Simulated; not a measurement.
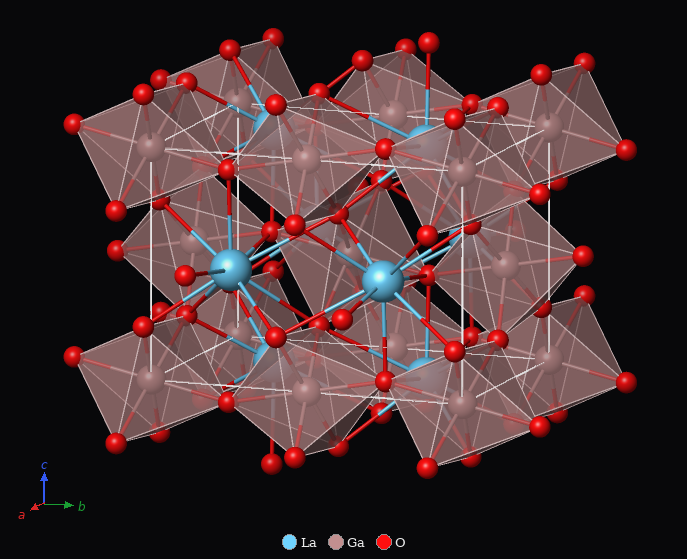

The crystal in a polyhedral representation, seen slightly off an axis. The lines enclose the conventional unit cell; boundary atoms appear with their images. A few atoms beyond the faces are included.

LaGaO₃, space group Pnma (No. 62), a = 5.501 Å, b = 7.782 Å, c = 5.522 Å, α = 90.00°, β = 90.00°, γ = 90.00°. Its origin is a structure listed in the Materials Project. Earlier steps of the study may have refined or changed the cell and positions. An electronic-structure calculation with the program was run on it.

This one geometry was computed with an electronic-structure code (DFT, plane waves, PAW) at five levels of theory: PBE, r2SCAN, HSE06, PBE with spin-orbit coupling and PBE0. It was relaxed beforehand with r2SCAN.

Which level gives the highest pressure at this volume, and what does that say about its equilibrium volume?

Highest: PBE (4.9 GPa) and PBE with spin-orbit coupling (4.9 GPa), which points to the largest equilibrium volume. Lowest, with the smallest volume: HSE06 (-1.1 GPa) and PBE0 (-1.0 GPa). Levels within 0.5 GPa of each other can't be told apart.

How does the band gap change with the level of theory?

PBE with spin-orbit coupling: a gap of 3.67 eV, indirect; PBE: a gap of 3.67 eV, indirect; r2SCAN: a gap of 4.39 eV, indirect; HSE06: a gap of 5.42 eV, indirect; PBE0: a gap of 6.16 eV, indirect.

Collect the results in a table.

| level | cutoff (eV) | k-mesh of the run's cell | gap (eV) | pressure (GPa) |
| --- | --- | --- | --- | --- |
| PBE | 420 | 6×4×6 | 3.67 | 4.9 |
| r2SCAN | 500 | 6×4×6 | 4.39 | 0.0 |
| HSE06 | 420 | 4×2×4 | 5.42 | -1.1 |
| PBE with spin-orbit coupling | 420 | 6×4×6 | 3.67 | 4.9 |
| PBE0 | 420 | 4×2×4 | 6.16 | -1.0 |

Gaps are taken on the k-mesh, the band path or extra points of each run.

Run times: 5 timed runs behind this (inputs of 20 atoms) took 18 s to 3.4 min of wall time each (median 29 s), on one NVIDIA H100 GPU, with 2 threads of AMD EPYC 7R13 (Zen 3). For example: PBE band structure, 18 s; r2SCAN single point, 21 s; HSE06 single point, 3.1 min; PBE0 single point, 3.4 min. This isn't a like-for-like benchmark. The hosts were shared with other jobs. The program was a development build.
